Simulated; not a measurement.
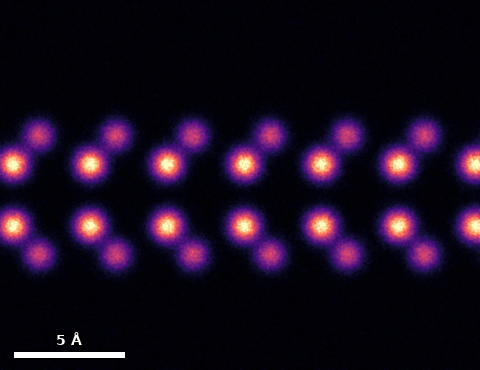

Cross-section of a slab of composition InSe, seen along a direction in its plane, the normal pointing up. Simulated incoherent Z contrast: every atom adds Z^1.7 spread by a probe of 1.04 Å full width; channelling and multiple scattering are left out. Shot noise was added. Model: coordinates from a relaxation with the program, DFT PBE+D3(BJ), scalar-relativistic, plane waves, PAW.

> How many atomic planes does the slab have, and what do they hold from top to bottom?

4 planes (atoms within 0.35 Å in height count as one plane):

```csv
plane,content,depth below the top plane (Å)
1,Se,0.0
2,In,1.3
3,In,4.1
4,Se,5.4
```

> How thick is it, and how does it end on either side?

The outermost planes are 5.4 Å apart. The upper face ends in Se and the lower in Se, so the sequence of planes is the same from both sides.

The PBE+D3(BJ) cell relaxation behind this (4 atoms in its input) needed 54 s of wall time on one thread (processor not recorded). The program was a development build.
